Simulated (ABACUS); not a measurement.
# Energy of SbPt along an even scaling of the cell

System: SbPt (P6₃/mmc, 4 atoms in the cell).
Method: Kohn-Sham DFT of a periodic cell, PBE, PseudoDojo NC SR 0.4.1 PBE standard, no spin polarisation (ABACUS 3.10.1).

The 7 runs differ only in the geometry, by an even scaling of the cell at fixed fractional positions. The structure derives from an entry of the Crystallography Open Database.

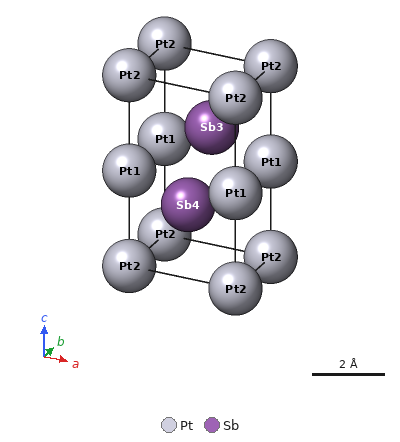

Figure 1. The structure of run 4 (spheres-only view of the cell of the calculation, seen slightly off an axis; atoms are numbered from 1 in the order of the input).

### The input of run 4
```
INPUT_PARAMETERS
suffix              SbPt
calculation         scf
basis_type          pw
pseudo_dir          ./
symmetry            1
dft_functional      pbe
ecutwfc             84
pseudo_rcut         10
nspin               1
nbands              40
ks_solver           dav
smearing_method     fd
smearing_sigma      0.00367493
scf_thr             1e-08
scf_nmax            100
mixing_type         broyden
mixing_beta         0.7
cal_force           1
cal_stress          1
kpar                4
```

### File STRU of run 4
```
ATOMIC_SPECIES
Pt 195.0840 Pt.upf
Sb 121.7600 Sb.upf

LATTICE_CONSTANT
1.8897261246

LATTICE_VECTORS
4.1200000000 0.0000000000 0.0000000000
-2.0600000000 3.5680246636 0.0000000000
0.0000000000 0.0000000000 5.4700000000

ATOMIC_POSITIONS
Direct

Pt
0.0
2
0.0000000000 0.0000000000 0.5000000000 1 1 1
0.0000000000 0.0000000000 0.0000000000 1 1 1

Sb
0.0
2
0.6666666667 0.3333333333 0.7500000000 1 1 1
0.3333333333 0.6666666667 0.2500000000 1 1 1
```

### File KPT of run 4
```
K_POINTS
0
Gamma
8 8 5 0 0 0
```

Command:
```bash
OMP_NUM_THREADS=1 mpirun -np 4 abacus > log
```

Run 6 differs from it as follows:
```diff
-4.1200000000 0.0000000000 0.0000000000
--2.0600000000 3.5680246636 0.0000000000
-0.0000000000 0.0000000000 5.4700000000
+4.1742167437 0.0000000000 0.0000000000
+-2.0871083719 3.6149777410 0.0000000000
+0.0000000000 0.0000000000 5.5419819389
```

### Results, with one run withheld

| run | volume per atom (Å³) | free energy per atom, from the lowest run given (meV) | pressure (GPa) |
| --- | --- | --- | --- |
| 1 | 18.896 | 157.04 | 21.86 |
| 2 | 19.299 | 107.90 | 17.34 |
| 3 | 19.701 | 69.44 | 13.35 |
| 4 | 20.103 | 40.39 | 9.82 |
| 5 | 20.505 | 19.70 | 6.68 |
| 6 | 20.907 | ? | ? |
| 7 | 21.309 | 0.00 | 1.30 |

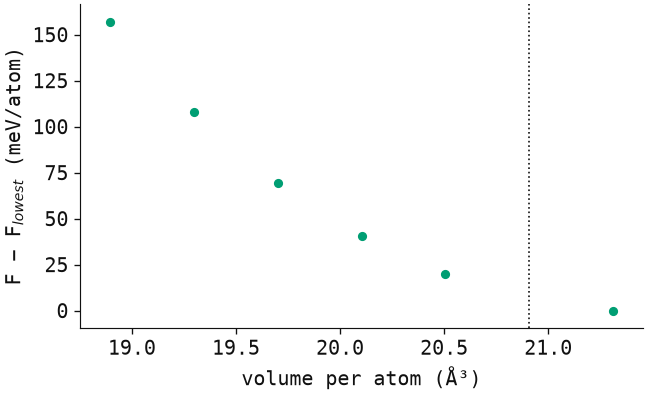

Figure 2. Free energy per atom of the runs given; the dotted line marks run 6.

Fit the runs given and predict run 6.

A cubic polynomial in V^(−2/3) (the Birch–Murnaghan form), fitted to the 6 runs given, misses them by at most 0.01 meV per atom. With x = V^(−2/3) − 0.13598 Å⁻², it reads F = 50.9 + 15390 x + 1.1708e+06 x² + 4.4064e+06 x³ (meV per atom). At run 6 it gives 6.51 meV per atom, and the run itself gives 6.48. The slope of the fit gives a pressure −dF/dV of 3.88 GPa there, and the run prints 3.86 GPa. The fit has no minimum inside this range.

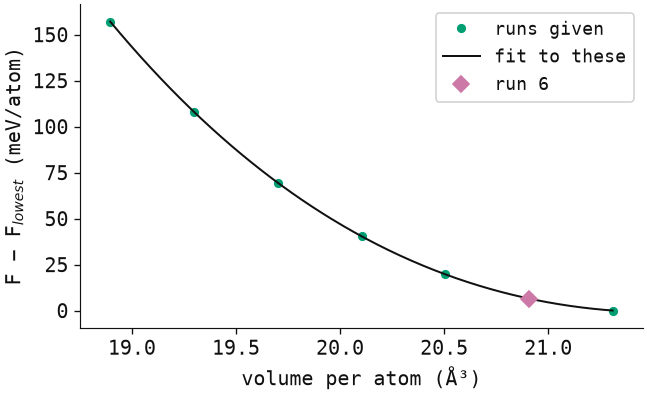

Figure 3. The fit and the withheld run.

### Some lines of the output (run 6)
```
[...]
                          Volume (Bohr^3) = 564.342
                             Volume (A^3) = 83.6267
 E_Fermi        1.2358487845         16.8145853357
 E_Fermi        1.1864140829         16.1419917152
 E_Fermi        1.2142838984         16.5211800074
 E_Fermi        1.2097732881         16.4598100063
 E_Fermi        1.2100104697         16.4630370280
 E_Fermi        1.2101138702         16.4644438637
 E_KS(sigma->0) -886.3001249062      -12058.7318368354
 E_Fermi        1.2101220334         16.4645549297
 final etot is -12058.743208 eV
 EFERMI = 16.46455493 eV
 TOTAL-PRESSURE: 38.550623 KBAR
 !FINAL_ETOT_IS -12058.7432076565364696 eV
```

Notes: Spin–orbit coupling is left out, which matters for Pt.

Timing: 7 timed runs behind this (PBE equation of state; inputs of 4 atoms) took 28 to 30 s of wall time each (median 29 s), on 4 MPI ranks of Intel Xeon 6975P-C (Granite Rapids). The hosts were shared with other jobs, which can slow a run.
